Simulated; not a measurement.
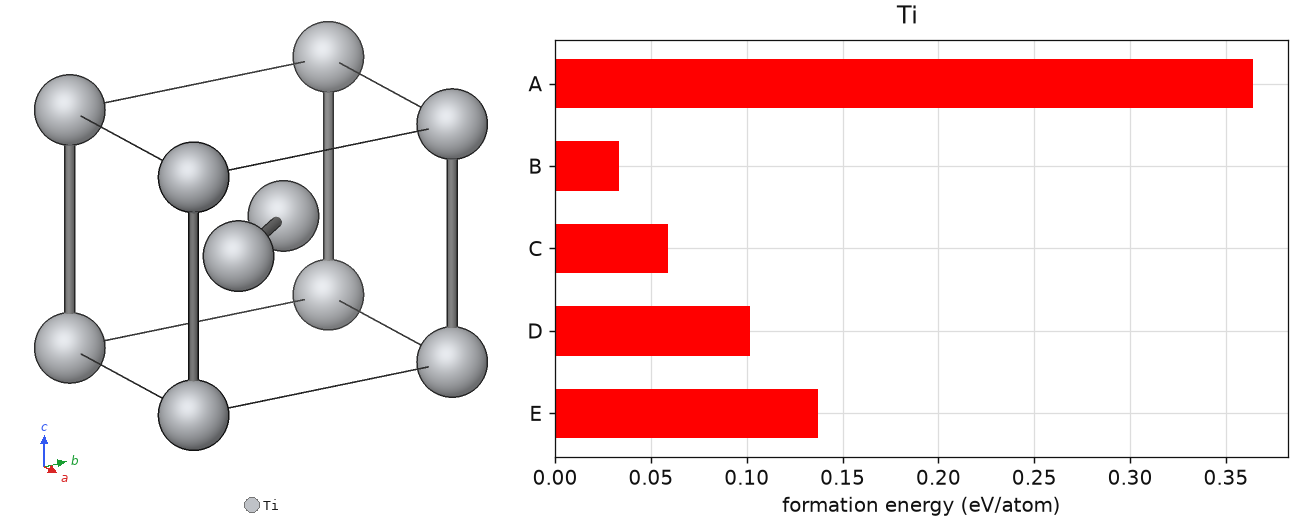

Plotted: formation energies of the crystals made by putting other elements on the sites of Ti for Ti, space group P6/mmm (No. 191). The labels are replaced by letters. In alphabetical order the cases are: Ir; Mn; Sc; Sn; V. The conventional cell is drawn beside the plot.

Cell as given: a = 4.515 Å, b = 4.515 Å, c = 2.799 Å, α = 90.00°, β = 90.00°, γ = 120.00°; 3 atoms.

How it was computed, with an electronic-structure code: elements put in turn on all sites of one element of the given relaxed cell, each crystal relaxed again keeping its symmetry; energy over elements is per atom, over the elements' standard states; plane waves with PAW datasets, Γ-centred k mesh; energies extrapolated to zero smearing. Level: PBEsol, no spin polarisation.

wave cutoff 420 eV.

Question: Which letter stands for which element in place of Ti?

Answer: A: Ir (0.3640 eV/atom); B: Sn (0.0331 eV/atom); C: Sc (0.0591 eV/atom); D: Mn (0.1017 eV/atom); E: V (0.1373 eV/atom).

Keep in mind: no spin polarisation, a magnetic state may lie lower.

Timing: 6 timed runs behind this (PBEsol cell relaxation; inputs of 3 atoms) needed 13 to 92 s of wall time each (median 39 s), on one thread of various AMD EPYC and Intel Xeon processors. The hosts were shared, so the times are rough. The program was a development build.
